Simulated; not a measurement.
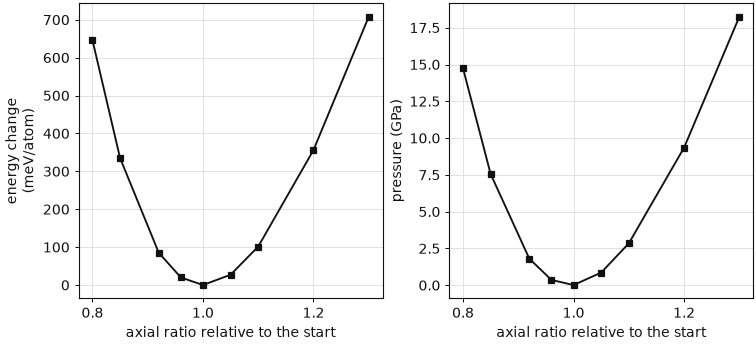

The picture above shows the energy change and pressure against relative axial ratio for SiC, space group P6_3mc (No. 186).

The given structure:
```yaml
crystal:
  lattice:
    - [3.09199, 0.00000, 0.00000]
    - [-1.54599, 2.67774, 0.00000]
    - [0.00000, 0.00000, 5.07376]
  atoms:
    - { symbol: Si, position: [0.33333, 0.66667, 0.00456] }
    - { symbol: Si, position: [0.66667, 0.33333, 0.50456] }
    - { symbol: C, position: [0.33333, 0.66667, 0.38044] }
    - { symbol: C, position: [0.66667, 0.33333, 0.88044] }
```

How it was computed, with an electronic-structure code: deformation of a crystal at fixed volume, lengths along the axis scaled against those across it, fractional coordinates fixed, by plane-wave density functional theory with PAW datasets, free energies less that of the undisturbed cell, pressure positive in compression; scalar-relativistic. Level: PBE, no spin polarisation.

wave cutoff 420 eV; k mesh 12×12×6; occupations Gaussian; smearing width 0.05 eV; k shift (0, 0, 0) (mesh steps); start relaxed; path axial; axis direction (0, 0, 1) (Cartesian unit vector).

> Where does the curve of the energy change have its lowest point?

The lowest computed point is at relative axial ratio 1.00 (0 meV/atom), and no other minimum shows.

> What does the pressure do across the range?

It goes from 14.7 GPa at relative axial ratio 0.80 to 18.2 GPa at 1.30, not monotonically, with a low of 0.0 GPa at 1.00.

Keep in mind: gap closes along the scan on a mesh chosen for the insulator; the atomic fractions, and in a volume scan the shape, are frozen while scaling, which makes layered, chain and framework solids too stiff.

The computed values:

| axial ratio relative to the start | energy change (meV/atom) | pressure (GPa) |
| --- | --- | --- |
| 0.80 | 647 | 14.7 |
| 0.85 | 335 | 7.6 |
| 0.92 | 85 | 1.8 |
| 0.96 | 20 | 0.4 |
| 1.00 | 0 | 0.0 |
| 1.05 | 27 | 0.9 |
| 1.10 | 102 | 2.8 |
| 1.20 | 356 | 9.4 |
| 1.30 | 708 | 18.2 |

Cost: 9 of the runs behind this (PBE single point; inputs of 4 atoms) took 4.1 to 5.5 s of wall time each (median 4.4 s), on one thread of Intel Xeon Platinum 8259CL (Skylake/Cascade Lake). Launch command: `dft run input.yaml --threads 1 --pin off --max-ram 2560MiB --backend cpu --events-out ev --progress --plain --runs-dir out`. The hosts were shared, so the times are rough. The program was a development build.
